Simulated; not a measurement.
```yaml
crystal:
  lattice:
    - [-5.50734, 5.50734, -5.50734]
    - [5.50734, -5.50734, -5.50734]
    - [-5.50734, -5.50734, 5.50734]
  atoms:
    - { symbol: Cr, position: [0.50000, 0.25000, 0.25000] }
    - { symbol: Al, position: [0.25250, 0.25000, 0.50259] }
    - { symbol: Al, position: [0.00000, 0.25000, 0.75000] }
    - { symbol: Al, position: [0.75259, 0.00250, 0.25000] }
    - { symbol: Al, position: [0.75259, 0.25000, 0.00250] }
    - { symbol: Al, position: [0.50000, 0.00250, 0.50259] }
    - { symbol: Al, position: [0.24741, 0.99741, 0.74991] }
    - { symbol: Al, position: [0.00000, 0.75000, 0.25000] }
    - { symbol: Al, position: [0.99991, 0.99741, 0.99741] }
    - { symbol: Al, position: [0.74750, 0.75009, 0.49750] }
    - { symbol: Al, position: [0.50000, 0.75000, 0.75000] }
    - { symbol: Al, position: [0.25250, 0.50259, 0.25000] }
    - { symbol: Al, position: [0.24741, 0.74991, 0.99741] }
    - { symbol: Al, position: [0.00009, 0.49750, 0.49750] }
    - { symbol: Al, position: [0.74750, 0.49750, 0.75009] }
    - { symbol: Al, position: [0.50000, 0.50259, 0.00250] }
    - { symbol: P, position: [0.50000, 0.00734, 0.25000] }
    - { symbol: P, position: [0.25008, 0.00008, 0.50131] }
    - { symbol: P, position: [0.99877, 0.99869, 0.74877] }
    - { symbol: P, position: [0.74992, 0.75123, 0.25000] }
    - { symbol: P, position: [0.75131, 0.00008, 0.00008] }
    - { symbol: P, position: [0.50000, 0.75123, 0.49992] }
    - { symbol: P, position: [0.24869, 0.74877, 0.74877] }
    - { symbol: P, position: [0.00123, 0.49992, 0.25000] }
    - { symbol: P, position: [0.99877, 0.74877, 0.99869] }
    - { symbol: P, position: [0.74266, 0.49266, 0.49266] }
    - { symbol: P, position: [0.50000, 0.49992, 0.75123] }
    - { symbol: P, position: [0.25734, 0.25000, 0.25000] }
    - { symbol: P, position: [0.25008, 0.50131, 0.00008] }
    - { symbol: P, position: [0.00123, 0.25000, 0.49992] }
    - { symbol: P, position: [0.74992, 0.25000, 0.75123] }
    - { symbol: P, position: [0.50000, 0.25000, 0.00734] }
```

Spin-polarised.

All numbers below come from DFT PBE, scalar-relativistic, plane waves, PAW.

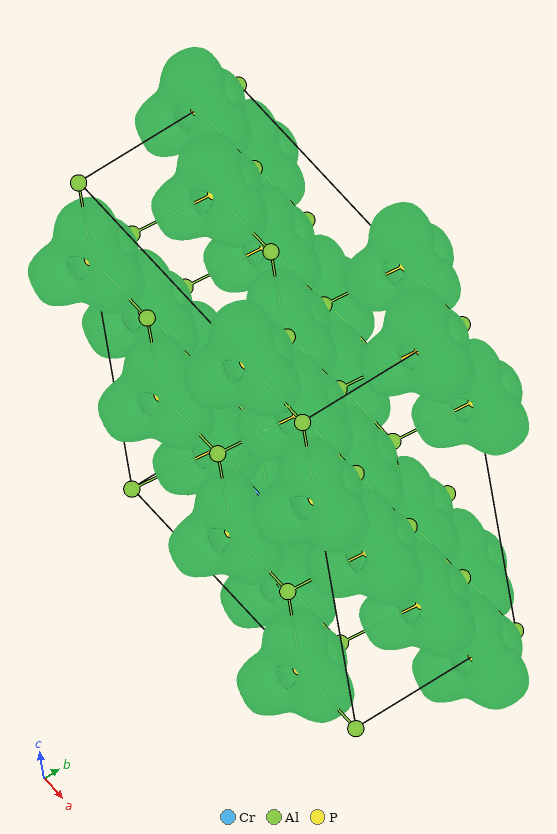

Al15CrP16 (cell charge +1, with a compensating background) (cell with a defect). Isosurface of the ELF at 0.75 (green), seen slightly off an axis. Only the valence region is drawn (cores and ρ < 0.01 e/Å³ removed). Sticks mark near contacts.

Core electrons are frozen (PAW), and the valence fields are smoothed inside the atomic spheres.

### Where are the electrons localised?

The ELF exceeds this value in 16 regions on P in which the atom's valence shell and bonds are merged, counted in one cell of 32 atoms. Regions shared between cells count once.

Values along some short contacts:
Cr–P (2.31 Å): the ELF peaks at about 0.90 in the valence shell of P, 0.8 Å from its nucleus, and is about 0.70 at the midpoint. Al–P (2.37 Å): the ELF peaks at about 0.95 between the atoms (a covalent bond).

### How are the moments arranged in this solution?

A single local moment; site moments Cr: +2.0 μB in one cell of 32 atoms, with smaller moments on P (up to −0.05 μB).

Time and hardware: the PBE relaxation behind this (32 atoms in its input) took 70 s of wall time on 4 threads of Arm Neoverse V1, with a peak memory of 1.6 GiB. Launch command: `dft run input.yaml --threads 4 --pin off --max-ram 6144MiB --backend cpu --events-out ev --progress --plain --runs-dir out`. The host was shared with other jobs. The program was a development build.
